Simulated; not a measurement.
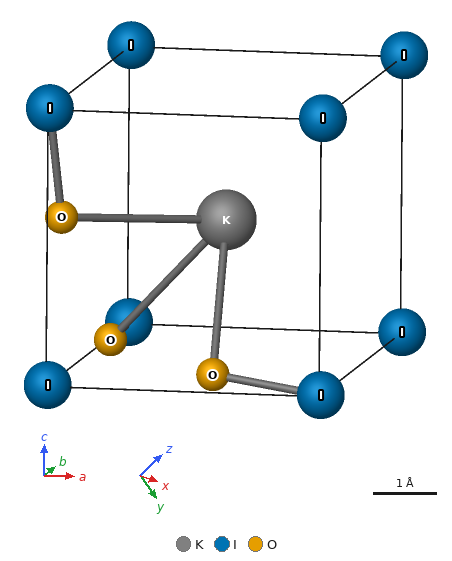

A scan of solid KIO₃ (R3): the ratio of the cell's length along z to its lengths across, counted as 1 for the reference, is changed at fixed volume (a c/a path), with the atoms kept at their fractional coordinates. x, y and z are the Cartesian axes of the input. The picture shows the reference cell. The picture is a ball-and-stick view of the cell of the calculation, seen slightly off an axis.

Theory: DFT PBE, scalar-relativistic, plane waves, PAW. (plane-wave cutoff 420 eV; k-point mesh 6 × 6 × 6; occupations gaussian; smearing width 0.05 eV; no spin polarisation). Energies (free energies at the smearing named) are counted from the cell as listed in its source, which wasn't relaxed.

Input
```yaml
crystal:
  lattice:
    - [3.1550989494, 1.8215972278, 2.6789994021]
    - [-3.1550989494, 1.8215972278, 2.6789994021]
    - [0.0, -3.6431944555, 2.6789994021]
  atoms:
    - { symbol: K, position: [0.505789, 0.505789, 0.505789] }
    - { symbol: I, position: [0.004742, 0.004742, 0.004742] }
    - { symbol: O, position: [0.599984, 0.035378, 0.057337] }
    - { symbol: O, position: [0.035378, 0.057337, 0.599984] }
    - { symbol: O, position: [0.057337, 0.599984, 0.035378] }
basis:
  ecutwfc: 420
kpoints:
  mp_grid: { grid: [6, 6, 6] }
hamiltonian:
  xc: pbe
scf:
  occupations: { method: gaussian, width: 0.05 }
output:
  forces: true
  stress: true
  eigenvalues: true
```

Command:
```bash
dft run input.yaml --threads 1 --pin off --max-ram 1228MiB --backend cpu --events-out ev --progress --plain --runs-dir out
```

Question: Predict the energy profile (the relative ratio: 0.85, 0.92, 1.00, 1.10, 1.20).

Answer:
| axial ratio over its reference value | E − E(ref) (meV/atom) |
| --- | --- |
| 0.85 | 62.0 |
| 0.92 | 16.7 |
| 1.00 | 0.0 |
| 1.10 | 18.2 |
| 1.20 | 68.8 |

The lowest computed point lies at the relative ratio 1.00 (0.0 meV/atom). The end points stand at 62.0 meV/atom (0.85) and 68.8 meV/atom (1.20). The distortion keeps the space group R3. At the relative ratio 1.20 the cell of the drawing goes a 4.522 → 4.572 Å, b 4.522 → 4.572 Å, c 4.522 → 4.572 Å, α 88.5° → 81.0°, β 88.5° → 81.0°, γ 88.5° → 81.0°.

As a plot:

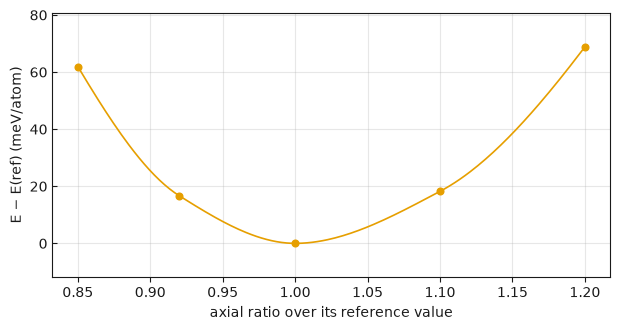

Time and hardware: 5 of the runs behind this (PBE single point; inputs of 5 atoms) took 11 s of wall time each, on one thread (processor not recorded). The program was a development build.
